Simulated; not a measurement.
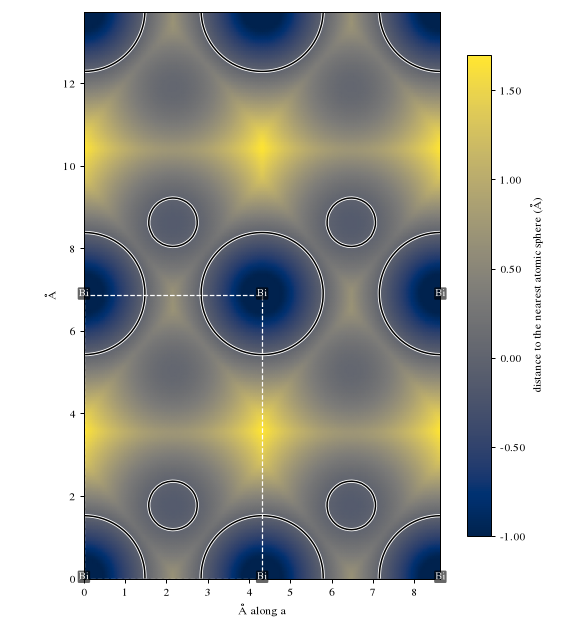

Map of the distance to the nearest atomic sphere in BiTeBr in space group P3m1, computed on the section y = 0.000 (parallel to a and c; the dashed line is one cell). The black line marks the spheres' surfaces; positive values are empty space; unlabelled circles belong to atoms above or below the section.

Atoms are hard spheres with covalent radii (Cordero): Bi 1.48 Å, Te 1.38 Å, Br 1.20 Å.

The cell is taken from the geometry relaxed with DFT r2SCAN, scalar-relativistic, plane waves, PAW.

Space group P3m1 (No. 156). a = 4.318 Å, b = 4.318 Å, c = 6.861 Å, α = 90.00°, β = 90.00°, γ = 120.00°
| atom | site | symmetry | x | y | z |
| --- | --- | --- | --- | --- | --- |
| Bi | 1a | 3m. | 0.0000 | 0.0000 | 0.0064 |
| Te | 1b | 3m. | 0.3333 | 0.6667 | 0.2583 |
| Br | 1c | 3m. | 0.6667 | 0.3333 | 0.7353 |

Where is the largest hole in this section, and how large is it?

At 0.000, 0.000, 0.521 (fractional), where the distance reaches 1.70 Å; it is enclosed by 3 Br + 3 Te (then 2 Bi) in an octahedral arrangement. It is the largest hole of the crystal.

How much of the crystal lies outside the spheres?

About 71 % of the cell's volume, and 73 % of this section's area.

What can pass through?

The largest sphere that fits anywhere has a diameter of 3.39 Å; the largest that can travel through the crystal, about 2.3 Å.

A run of the r2SCAN cell relaxation behind this (3 atoms in its input) took 2.7 min of wall time on one thread of Intel Xeon at 2.5 GHz (Skylake/Cascade Lake), with a peak memory of 0.61 GiB. Command: `dft run input.yaml --threads 1 --pin off --max-ram 2560MiB --backend cpu --events-out ev --progress --plain --runs-dir out`. The host was shared, so the time is rough. The program was a development build.
